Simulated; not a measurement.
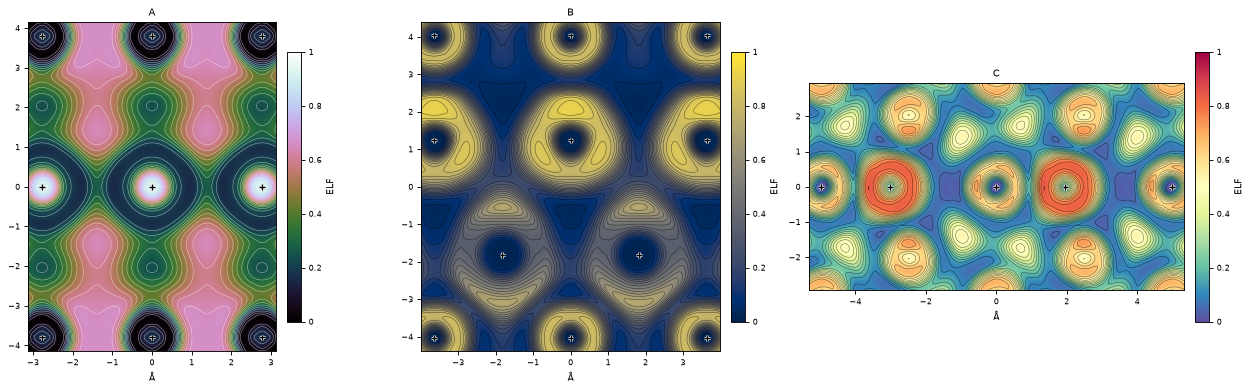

The ELF of 3 systems, each on a plane through atoms (crosses mark nuclei in the plane).

Theory: DFT r2SCAN, scalar-relativistic, plane waves, PAW.

System 1: ZrGeS, the (100) plane of the conventional cell. Space group P4/nmm.

```
Zr Ge S
1.0
     3.63738    0.00000    0.00000
     0.00000    3.63738    0.00000
     0.00000    0.00000    8.07832
Zr Ge S
2 2 2
Direct
  0.00000 0.50000 0.27458
  0.50000 0.00000 0.72542
  0.00000 0.00000 0.00000
  0.50000 0.50000 0.00000
  0.00000 0.50000 0.62141
  0.50000 0.00000 0.37859
```

System 2: Al$_{3}$Cu, the (010) plane of the conventional cell. Space group P4/mmm; a cell that goes back to a database of computed crystals (as listed there, or changed since), not necessarily the ambient phase; computed without spin polarisation.

System 3: TiO, the (011) plane of the conventional cell. Space group P-62m; a cell that goes back to a database of computed crystals (as listed there, or changed since), not necessarily the ambient phase; computed without spin polarisation.

```
Ti O
1.0
     4.98012    0.00000    0.00000
    -2.49006    4.31291    0.00000
     0.00000    0.00000    2.86542
Ti O
3 3
Direct
  0.66667 0.33333 0.50000
  0.33333 0.66667 0.50000
  0.00000 0.00000 0.00000
  0.60577 0.60577 0.00000
  0.39423 0.00000 0.00000
  0.00000 0.39423 0.00000
```

> Match each panel to its system.

Panel A is system 2, Al$_{3}$Cu: the plane holds Al and Cu. Al–Al (2.77 Å): the ELF peaks at about 0.65 between the atoms. Panel B is system 1, ZrGeS: the plane holds Zr, Ge and S. Zr–Ge (2.87 Å): the ELF peaks at about 0.65 in the valence shell of Ge, 1.2 Å from its nucleus, and is about 0.45 at the midpoint. Panel C is system 3, TiO: the plane holds Ti and O. Ti–O (1.96 Å): the ELF peaks at about 0.85 in the valence shell of O, 0.6 Å from its nucleus, and is about 0.20 at the midpoint: no localised pair shows between them.

Cost: 3 timed runs behind this (r2SCAN cell relaxation; inputs of 4 to 6 atoms) took 41 s to 2.9 min of wall time each, on 1 to 2 threads of various AMD EPYC, Arm Neoverse and Intel Xeon processors. Launch command of the longest: `dft run input.yaml --threads 2 --pin off --max-ram 5120MiB --backend cpu --events-out ev --progress --plain --runs-dir out`. The hosts were shared, and the program was a development build.
